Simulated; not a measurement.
# Single-point calculation, with input and output: Li2O

The run: single-point calculation of Li2O (Fm-3m, 3 atoms in the cell). Method and program: DFT LDA, scalar-relativistic, plane waves, PAW, no spin polarisation.

The structure derives from an entry of the Crystallography Open Database.

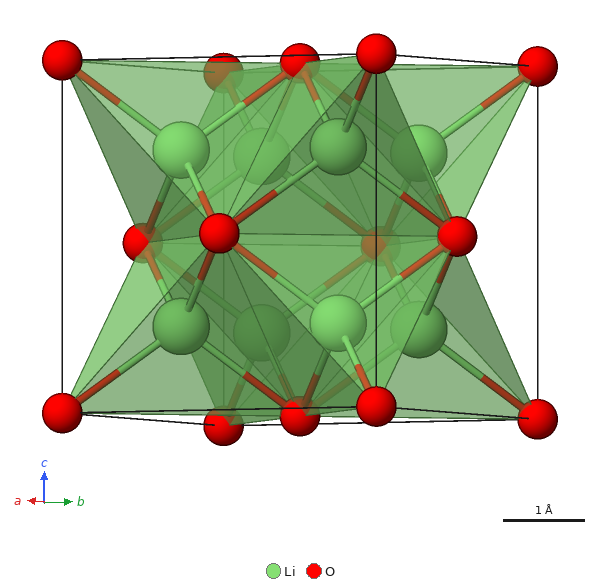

**Figure 1.** The input geometry (polyhedral view of the cell 4 times as large as that of the calculation, set on its symmetry axes, seen at an oblique angle; polyhedra are completed across the faces of the cell).

**Input**
```yaml
crystal:
  lattice:
    - [0.0, 2.190575592, 2.190575592]
    - [2.190575592, 0.0, 2.190575592]
    - [2.190575592, 2.190575592, 0.0]
  atoms:
    - { symbol: Li, position: [0.25, 0.25, 0.25] }
    - { symbol: Li, position: [0.75, 0.75, 0.75] }
    - { symbol: O, position: [0.0, 0.0, 0.0] }
basis:
  ecutwfc: 520.0
kpoints:
  mp_grid: { grid: [10, 10, 10] }
hamiltonian:
  xc: lda
  pseudopotentials: { kind: paw }
scf:
  occupations: { method: gaussian, width: 0.05 }
output:
  forces: true
  stress: true
  eigenvalues: true
  write_density: true
  write_potential: true
  elf: true
  volumetric_format: npy
```

Launch command:
```bash
dft run input.yaml --threads 1 --pin off --max-ram 2048MiB --backend cpu --events-out ev --progress --plain --runs-dir out
```

**Log**
```
Engine: dft, aarch64-unknown-linux-gnu
Pseudopotentials: kind: paw
Pseudopotential: Li, paw, valence charge 3, recommended cutoff 420 eV (normal), Li.paw
Pseudopotential: O, paw, valence charge 6, recommended cutoff 420 eV (normal), O.paw
Functional definition: SPW92
  exchange = slater_x
  correlation = pw_c
Crystal: 3 atoms, lattice volume = 21.023 Å³
Basis set: ecut = 520 eV, 537 PW (Γ)
Bands: 10, of which v1, the nominal top of the filled ones, is band 6 counted from 1 (5 counted from 0)
Symmetry: 48 space group operations
Space group: Fm-3m (ITA 225), of the structure as read, at distance tolerance 2.8e-5 Å
k-points: 47 of 1000
Non-local potential: Li, projectors of the file, l = 0: 3, l = 1: 2, l = 2: 1
Non-local potential: O, projectors of the file, l = 0: 2, l = 1: 2, l = 2: 1
PAW form: soft (Blöchl's): semilocal exchange-correlation on the pseudo side does not see the compensation charge
PAW frozen core: O, regenerated for the run's functional, and the local potential with it (the file was generated under x = pbe(κ = 0.804, μ = 0.2195149727645171), c = pbe(β = 0.06672455060314922))
PAW one-centre angular grid: Li, 110 points (default); XC on 64 Gauss nodes
PAW one-centre angular grid: O, 110 points (default); XC on 64 Gauss nodes
Initial density: superposition of atomic densities (neutral atoms: chi_scale 0, normalization atom), corrected by the library's trained network
Initial wavefunctions: pseudopotential atomic-orbital guess
Functional: x = slater, c = lda
SCF iter   1: F=—  HF=-961.915377 eV  |F-HF|=—  |Δ(HF+E_count)|=         —  Δρ=1.75e-2  dr2=5.45e-2  ethr=1.77e-3  ⟨swp⟩=4.4  Hψ=2640  notcnv=0
preconditioner: auto → none  [insulator: Δε(μ)=4.839 eV  Ē_g=16.952 eV  σ=0.050 eV  W_gap=1.00  n_scr=8 (ndim 8)  ℏωp=22.9 eV  f_vac=0.000  D(μ)=0.00/eV (n_scr^D=0)  ε∞_Penn≈2.8]
SCF iter   2: F=—  HF=-961.893227 eV  |F-HF|=—  |Δ(HF+E_count)|=   2.21e-2  Δρ=5.85e-3  dr2=6.14e-3  ethr=4.55e-4  ⟨swp⟩=2.0  Hψ=1011  notcnv=0
SCF iter   3: F=—  HF=-961.889913 eV  |F-HF|=—  |Δ(HF+E_count)|=   3.31e-3  Δρ=7.17e-4  dr2=5.24e-5  ethr=5.12e-5  ⟨swp⟩=2.2  Hψ=888  notcnv=0
SCF iter   4: F=—  HF=-961.889893 eV  |F-HF|=—  |Δ(HF+E_count)|=   2.08e-5  Δρ=5.40e-5  dr2=5.22e-7  ethr=4.36e-7  ⟨swp⟩=1.9  Hψ=720  notcnv=0
iter 5 did not close the SCF: its close was put off for the readings that it lacked (scf_convergence_deferred on its scf_iter line)
SCF iter   5: F=-961.889893 eV  HF=-961.889893 eV  |F-HF|=4.00e-9  |Δ(HF+E_count)|=   1.15e-8  Δρ=8.94e-6  dr2=8.96e-9  ethr=4.35e-9  ⟨swp⟩=2.1  Hψ=650  notcnv=0
SCF iter   6: F=-961.889893 eV  HF=-961.889893 eV  |F-HF|=6.65e-11  |Δ(HF+E_count)|=  3.17e-10  Δρ=8.98e-7  dr2=1.06e-10  ethr=7.47e-11  ⟨swp⟩=3.9  Hψ=2003  notcnv=0
SCF 1 converged in 6 iterations: F = -961.889893 eV  dr2 = 1.06e-10
  greatest PAW one-centre occupation: 1.001 electrons in one spin orbital (limit 2), on the Li atom at site 1 (counted from 0), in its partial waves of l = 0
SCF converged after 6 iterations
Free energy (F): -961.889893 eV
Harris-Foulkes:  -961.889893 eV  (|F-HF|=6.65e-11)
Internal energy: -961.889893 eV  (E = F + TS)
E sigma→0 (E₀):  -961.889893 eV
Fermi energy:    6.286316 eV
--- Per-component energies (eV) ---
  E_band       = -159.310327
  E_kinetic    = 225.087306
  E_local      = -528.840421  (includes V_loc(G=0)·N_el)
  E_nonlocal   = -14.917114
  E_hartree    = 172.445793
  E_xc         = -96.860535
  E_vxc        = -125.028331  (∫ρ·V_xc dr)
  E_paw        = -184.912623  (= ΣΔE_a)
  E_vpaw       = -60.504046  (= ΣTr[D̂ρ^β])
  E_aug_tail   = 0.000517  (compensation charges beyond the density's cutoff)
  E_ewald      = -533.989736
  E_core_change = 0.096921  (= ΣΔE_core)
  E_smearing   = -0.000000  (= −TS)
  E_closure    = 0.000000  (closes the sum)
  Σ components = -961.889893   (vs F -961.889893, Δ=0.00e0)
--- Forces (eV/Å), atoms counted from 1 ---
  atom   1  Li    -0.00000000     0.00000000     0.00000000
  atom   2  Li    -0.00000000     0.00000000    -0.00000000
  atom   3  O     -0.00000000     0.00000000    -0.00000000
  max |Σ_I F_I| component: 1.11e-16 eV/Å
--- Stress (GPa, compression-positive) ---
        8.293537      -0.000000       0.000000
        0.000000       8.293537      -0.000000
        0.000000       0.000000       8.293537
  P = ⅓ Tr σ = 8.2935 GPa (82.935 kbar)
--- Band table (eV; the first three rows and the last of 47) ---
  k-point 0: bands = ["-37.8960", "-37.2930", "-11.6073", "3.7413", "3.7413", "3.7413", "10.2519", "16.2341", "16.2341", "16.2341"]
  k-point 1: bands = ["-37.8783", "-37.3051", "-11.5908", "3.3582", "3.6811", "3.6811", "10.4974", "16.3452", "16.4102", "16.4102"]
  k-point 2: bands = ["-37.8279", "-37.3409", "-11.5448", "2.4617", "3.5312", "3.5312", "11.1416", "16.5010", "16.7355", "16.7355"]
  k-point 46: bands = ["-37.5835", "-37.5233", "-11.3674", "1.4936", "2.0366", "2.0447", "11.0062", "15.5791", "19.2377", "19.8360"]
```

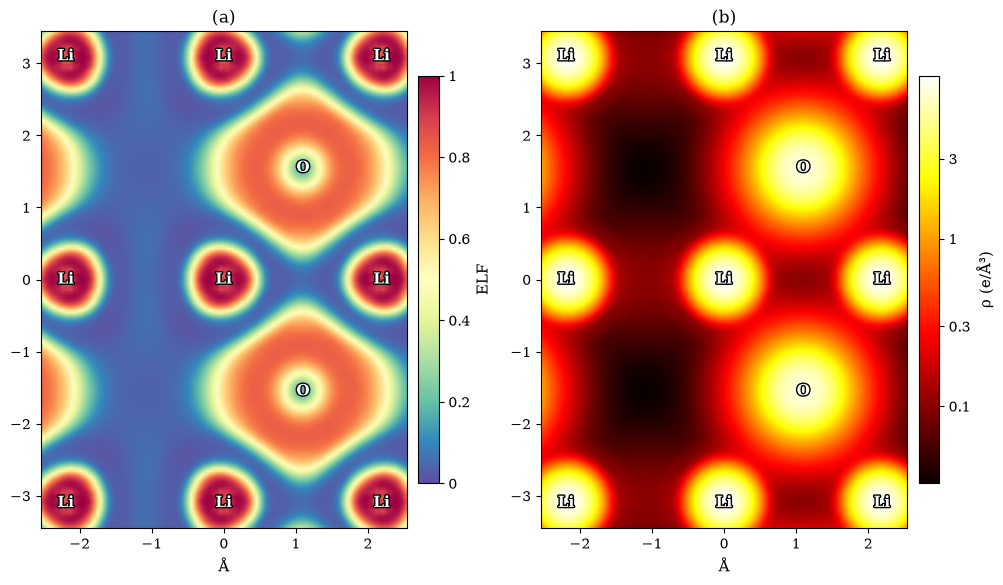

**Figure 2.** (a) electron localisation function; (b) valence charge density (pseudo) on the (011) plane of the conventional cell. Atoms in the plane: Li and O. Li–O (1.90 Å): ρ at the midpoint is about 0.46 e/Å³; the ELF is about 0.60 at the midpoint. Away from the nuclei the density in this plane falls to 0.03 e/Å³ at its lowest. The strong features right at Li lie inside the PAW spheres (semicore, d or f shells) and say nothing about bonding. The fields are those of the smooth PAW valence density.

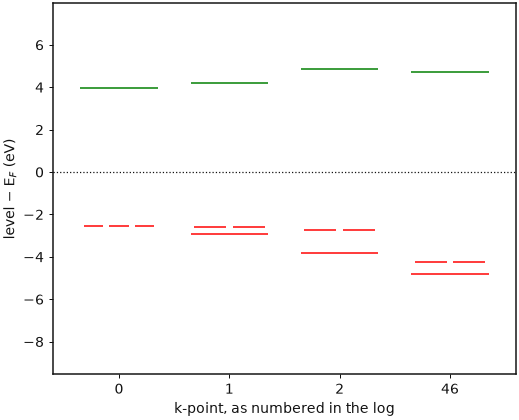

**Figure 3.** Kohn–Sham levels near the Fermi level (dotted) at the few k-points that the log prints; levels within 0.02 eV of each other stand side by side. Among these points the highest filled and lowest empty levels are 6.51 eV apart; the gap on the full mesh, 5.09 eV, has an edge at a point that isn't printed.

**Results in brief**

```tsv
quantity	value
outcome	converged
space group (tolerance 0.01 Å)	Fm-3m (225)
electrons treated	12
free energy	−961.8899 eV
Fermi energy	6.286 eV
gap on the k-point mesh	5.09 eV
pressure	8.29 GPa
largest force (length of the vector)	under 0.001 eV/Å
hardware	1 thread of Arm Neoverse N1, 98 GiB of memory available, shared host
wall time	2.1 s
peak memory	0.27 GiB
```

**Notes**

The cell is under a pressure of 8.3 GPa at this level, so it is not at its equilibrium volume.
